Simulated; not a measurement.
System: Ru on a slab of content Ta.

Starting cell:
```
CELL_PARAMETERS angstrom
5.91370 0.00000 0.00000
-2.95680 5.12140 0.00000
0.00000 0.00000 24.24270
ATOMIC_POSITIONS crystal
Ta 0.33333 0.16667 0.35062
Ta 0.33333 0.66667 0.35062
Ta 0.83333 0.16667 0.35062
Ta 0.83333 0.66667 0.35062
Ta 0.66667 0.33333 0.45021
Ta 0.66667 0.83333 0.45021
Ta 0.16667 0.33333 0.45021
Ta 0.16667 0.83333 0.45021
Ta 0.00000 0.50000 0.55011
Ta 0.00000 0.00000 0.55011
Ta 0.50000 0.50000 0.55011
Ta 0.50000 0.00000 0.55011
Ta 0.33333 0.66667 0.65022
Ta 0.33333 0.16667 0.65022
Ta 0.83333 0.66667 0.65022
Ta 0.83333 0.16667 0.65022
```

Computed with an electronic-structure code: adsorption at several starting sites on a slab cut from the named crystal, one adsorbate a surface cell, the lower planes held, the adsorption energy counts from the clean slab and the free, spin-polarised adsorbate, negative where bound, plane waves with PAW datasets, Γ-centred k mesh. Level: PBE with D3(BJ), collinear spin.

- crystal formula: Ta
- crystal space group number: 225
- Miller index h: 1
- Miller index k: 1
- Miller index l: 1
- top plane: Ta
- bottom plane: Ta
- planes: 4
- surface cell: (2, 2)
- slab thickness as cut: 7.24 Å
- vacuum: 17 Å
- surface area: 30.29 Å²
- wave cutoff: 420 eV
- k mesh: 6×6×1
- occupations: Gaussian
- smearing width: 0.1 eV
- boundary: dipole corrected
- adsorbate: Ru

Sites are named by a rule of distances and placed in fractions of the cell vectors a and b; the slab's top layers relax too; key: 1 = top site at (0.33, 0.67); 2 = hollow site at (0.00, 0.00).

Describe the result: the adsorption energy of each starting site.

Among these starts the lowest is no. 2, at −7.476 eV; no. 1 is 1.453 eV higher.

```
starting site  adsorption energy (eV)  height over highest slab atom (Å)  dipole change (e Å)
        no. 1                  -6.023                              1.546                0.043
        no. 2                  -7.476                              1.663                0.075
```

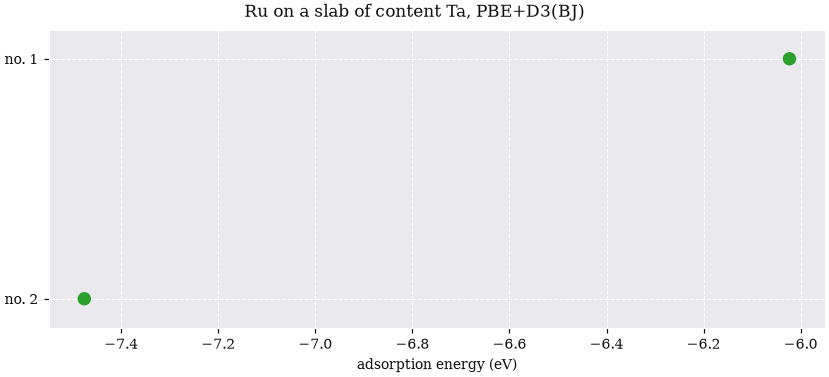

Limits of the calculation: starting moments lost; xc potential rough in thin density.

Time and hardware: 3 timed runs behind this (PBE+D3(BJ) relaxation; inputs of 16 to 17 atoms) took 2.3 to 34 min of wall time each, on 2 threads of Arm Neoverse V2. Launch command: `dft run input.yaml --threads 2 --pin off --max-ram 5120MiB --backend cpu --events-out ev --progress --plain --runs-dir out`. The hosts were shared, so the times are rough. The program was a development build.
